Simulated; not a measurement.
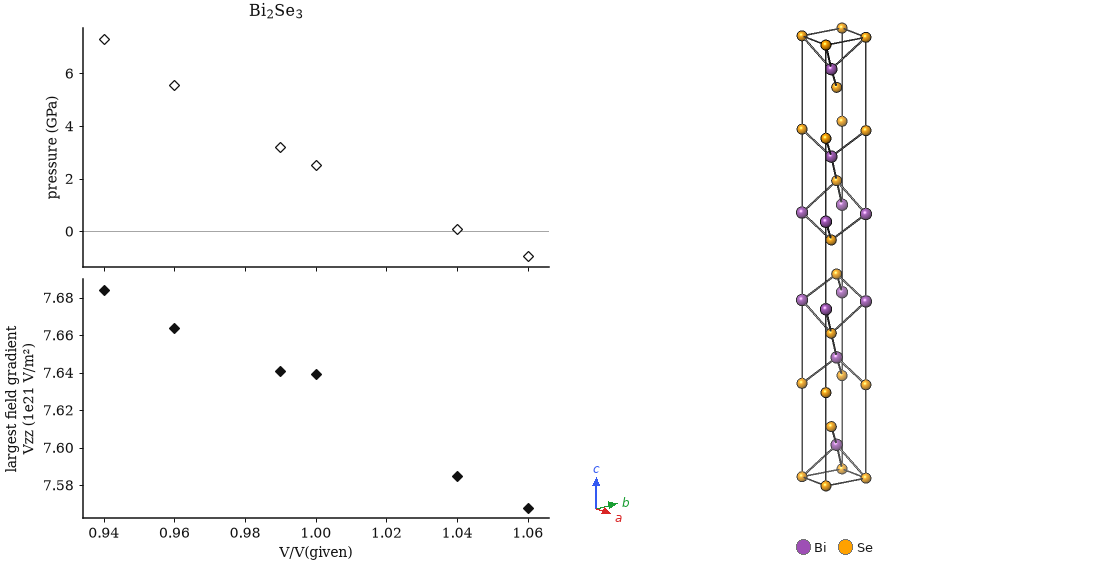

Plotted: pressure and largest field gradient Vzz against V/V(given) for Bi₂Se₃, space group R-3m (No. 166). The conventional cell is drawn beside the plot.

The given structure:
```yaml
crystal:
  lattice:
    - [2.07150, 1.19598, 9.54533]
    - [-2.07150, 1.19598, 9.54533]
    - [0.00000, -2.39196, 9.54533]
  atoms:
    - { symbol: Bi, position: [0.40080, 0.40080, 0.40080] }
    - { symbol: Bi, position: [0.59920, 0.59920, 0.59920] }
    - { symbol: Se, position: [0.00000, 0.00000, 0.00000] }
    - { symbol: Se, position: [0.21170, 0.21170, 0.21170] }
    - { symbol: Se, position: [0.78830, 0.78830, 0.78830] }
```

Method: periodic Kohn-Sham DFT of a crystal at fixed atoms, scaled to the stated factor times the given cell; pressure positive in compression. Level: PBE, no spin-orbit coupling.

- method: frozen-core PAW
- relativity: scalar
- k mesh: 6×6×6
- occupations: Fermi–Dirac
- smearing width: 0.03 eV
- wave cutoff: 420 eV
- PAW set: soft_2

V(given) is 28.38 Å³/atom.

The points at V/V(given) 0.98, 1.01 and 1.02 are left out of the plot. What values does the calculation give there?

| V/V(given) | pressure (GPa) | largest field gradient Vzz (1e21 V/m²) |
| --- | --- | --- |
| 0.98 | 3.953 | 7.644 |
| 1.01 | 1.865 | 7.629 |
| 1.02 | 1.240 | 7.616 |

Caveats: field gradient without spin-orbit coupling on heavy atoms; no spin-orbit coupling on heavy atoms; small gap, it may come from the mesh; the atomic fractions, and in a volume scan the shape, are frozen while scaling, which makes layered, chain and framework solids too stiff.

Time and hardware: 9 timed runs behind this (inputs of 5 atoms) needed 4.5 to 39 s of wall time each (median 6.8 s), on 2 threads of various Arm Neoverse and Intel Xeon processors. Launch command: `dft run input.yaml --threads 2 --pin off --max-ram 6144MiB --backend cpu --events-out ev --progress --plain --runs-dir out`. The hosts were shared, and the program was a development build.
